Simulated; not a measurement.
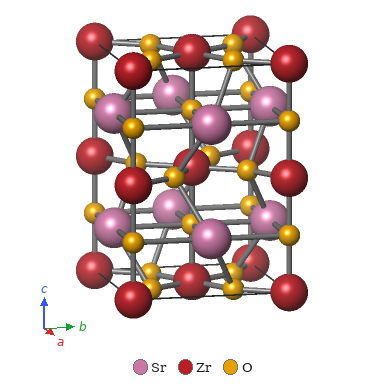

System: SrZrO₃, space group I4/mcm (No. 140). The picture shows the conventional cell.

Input of the run:
```
crystal:
  lattice:
    - [-2.8682153125, 2.8682153125, 4.1619173052]
    - [2.8682153125, -2.8682153125, 4.1619173052]
    - [2.8682153125, 2.8682153125, -4.1619173052]
  atoms:
    - { symbol: Sr, position: [0.75, 0.25, 0.5] }
    - { symbol: Sr, position: [0.25, 0.75, 0.5] }
    - { symbol: Zr, position: [0.0, 0.0, 0.0] }
    - { symbol: Zr, position: [0.5, 0.5, 0.0] }
    - { symbol: O, position: [0.1893211042, 0.6893211042, 0.8786422083] }
    - { symbol: O, position: [0.6893211042, 0.8106788958, 0.5] }
    - { symbol: O, position: [0.3106788958, 0.1893211042, 0.5] }
    - { symbol: O, position: [0.8106788958, 0.3106788958, 0.1213577917] }
    - { symbol: O, position: [0.25, 0.25, 0.0] }
    - { symbol: O, position: [0.75, 0.75, 0.0] }
kpoints:
  mp_grid: { grid: [6, 6, 6] }
hamiltonian:
  xc: pbesol
scf:
  occupations: { method: fixed }
phonons:
  method: dfpt
  dielectric: true
  qpoints: [[0, 0, 0]]
  rigid_motions: translations
```

Launched with:
```bash
dft run input.yaml --threads 4 --pin off --max-ram 6451MiB --backend cpu --events-out ev --progress --plain --runs-dir out
```

Computed with an electronic-structure code: perturbation theory at the zone centre of a relaxed insulator, optical modes (intensities summed over a level), dielectric tensors and Born charges, a negative frequency is imaginary, spin-unpolarised plane waves. Level: PBEsol.

| setting | value |
| --- | --- |
| periodic directions | 3 |
| potentials | PAW |
| wave cutoff | 420 eV |
| k mesh | 6×6×6 |

What does the calculation give for the infrared spectrum of the zone-centre phonons?

Two modes are imaginary, the softest at 87.1i cm⁻¹, so the structure is dynamically unstable. The strongest infrared line is at 499.5 cm⁻¹, followed by 220.2 (74 % of it), 535.5 (56 % of it) and 88.8 (56 % of it).

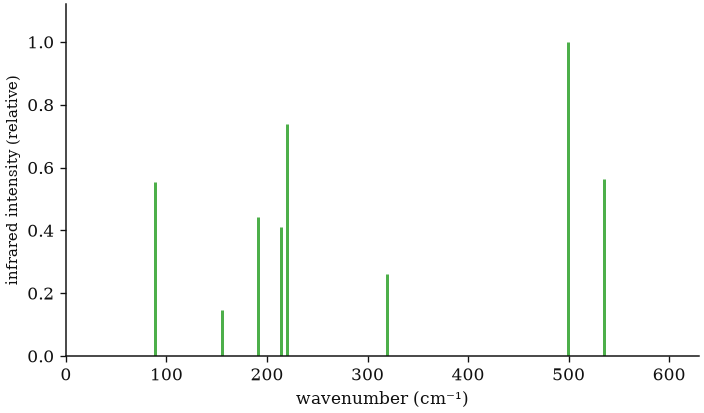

The spectrum is scaled to its strongest line. These are zero-field (TO) frequencies; inactive modes don't show. Modes with imaginary frequency are left out of the spectrum.

Run time: the PBEsol phonon run behind this took 2.6 min (wall time) on 4 threads of Intel Xeon 6975P-C (Granite Rapids), with a peak memory of 3.2 GiB. The host was shared, so the time is rough. The program was a development build.
